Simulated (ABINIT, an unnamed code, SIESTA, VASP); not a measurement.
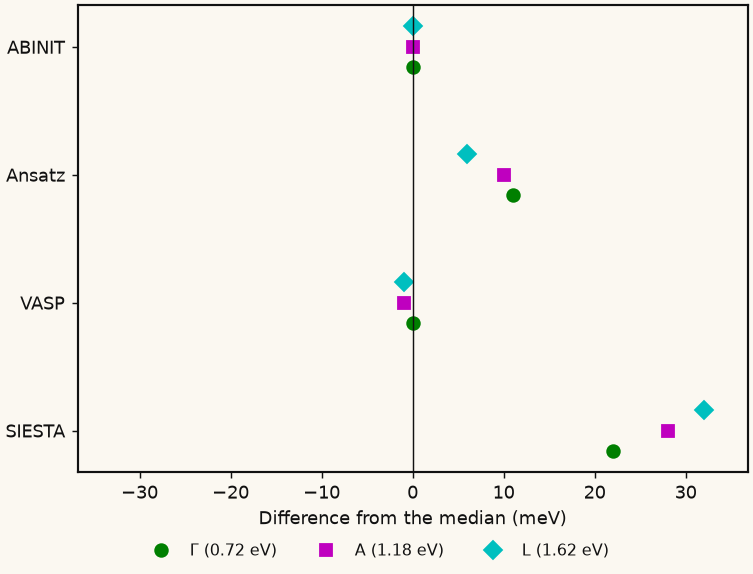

Lowest conduction level at each named k point, counted from the valence-band top at Γ, for InSe, space group P-6m2, 8 atoms in the cell; a = 4.047 Å, c = 18.052 Å (hexagonal axes). Four programs ran PBE (no spin polarisation, no spin-orbit coupling) on the same cell and 8×8×2 k mesh. The plot shows each result less the median of the plane-wave runs, which the legend gives.

Question: How well do the programs agree?

Answer: The plane-wave programs (unnamed code, ABINIT and VASP) agree within 11 meV at these points; their potentials differ as well, also in the shells treated as valence. SIESTA departs by up to +32 meV (at L).

```
program         kind  valence electrons  Γ (eV)  A (eV)  L (eV)
 SIESTA  local basis                116   0.739   1.212   1.654
   VASP  plane waves                 76   0.717   1.183   1.621
 unnamed  plane waves                116   0.728   1.194   1.628
 ABINIT  plane waves                 76   0.717   1.184   1.622
```

Settings. PseudoDojo 0.4 standard (PBE files), Fermi-Dirac smearing of 0.05 eV (SIESTA 5.4.2). VASP PAW PBE potentials, release 64 (In_d, Se), 520 eV cutoff, Fermi-Dirac smearing of 0.05 eV (VASP 6.6.1). Unnamed-code PAW, 420 eV cutoff, Gaussian smearing of 0.015 eV (unnamed code). JTH PAW PBE v2.0, 599 eV cutoff, Fermi-Dirac smearing of 0.05 eV (ABINIT).

Spin-orbit coupling is left out, which matters for In and Se. LDA, GGA and most meta-GGA functionals understate gaps. Most measured crystals of this composition in the Crystallography Open Database have another space group (No. 160). SIESTA: the basis of atomic orbitals isn't converged, which shifts gaps and empty levels.

How long it took:

|  | unnamed code | ABINIT | VASP | SIESTA |
| --- | --- | --- | --- | --- |
| wall time | 7.4 s | - | - | - |
| run on | 4 threads | 1 thread | 1 core | 1 thread |
| processor | Arm Neoverse V1 | Intel Xeon Platinum 8375C (Ice Lake) | Intel Xeon 6975P-C (Granite Rapids) | Arm Neoverse V1 |
| launch command | `dft run input.yaml --threads 4 --pin off --max-ram 11264MiB --backend cpu --events-out ev --progress --plain --runs-dir out` | `abinit run.abi > log 2>&1` | `mpirun -np 1 vasp_std > vasp.out` | `siesta < InSe.fdf > InSe.out 2>&1` |

Each time is that of a single run on a shared host, so it is rough. A time includes anything else that the run computed. The unnamed code was a development build.
